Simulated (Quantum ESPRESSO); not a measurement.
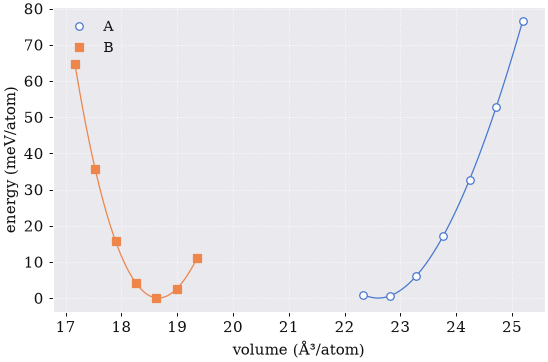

The figure compares two calculations of the energy against volume, each curve from its own zero. The first is for ZrS₂, space group P-3m1 (No. 164).

The cell holds 3 atoms.

How it was computed, with Quantum ESPRESSO 7.5: plane-wave DFT, no spin polarisation; energies at scaled volumes of the given cell, shape and fractions fixed, counted from the fit's minimum, third-order Birch-Murnaghan fit. Level: LDA.

```tsv
setting	value
k mesh	8×8×5
occupations	Fermi–Dirac
smearing width	0.05 eV
potentials	PseudoDojo 0.4.1 SR LDA standard
wave cutoff	952.4 eV
density cutoff	3810 eV
```

In the second, Zr is replaced by Pt on all its sites, which gives PtS₂ in the same structure. The second calculation uses wave cutoff 1034.033 eV and k mesh 9×9×5.

Question: Which of A and B is the second calculation, and what did the change do?

Answer: B. The equilibrium volume falls from 22.60 to 18.66 Å³/atom (−17 %) and the bulk modulus rises from 99.4 to 147.4 GPa (+48 %).

For ZrS₂, limits of the calculation: the atomic fractions, and in a volume scan the shape, are frozen while scaling, which makes layered, chain and framework solids too stiff.

For PtS₂, limits of the calculation: spin-orbit coupling left out, heavy elements; the atomic fractions, and in a volume scan the shape, are frozen while scaling, which makes layered, chain and framework solids too stiff.

V0 and the bulk modulus come from third-order Birch–Murnaghan fits.

Cost: of two timed runs behind this (LDA equation of state; inputs of 3 atoms), the shorter needed 6.8 min of wall time and the longer 6.9 min, on one thread of Arm Neoverse V1 or Arm Neoverse V2. Launch command: `OMP_NUM_THREADS=1 pw.x -in pw.in > pw.out`. The hosts were shared with other jobs.
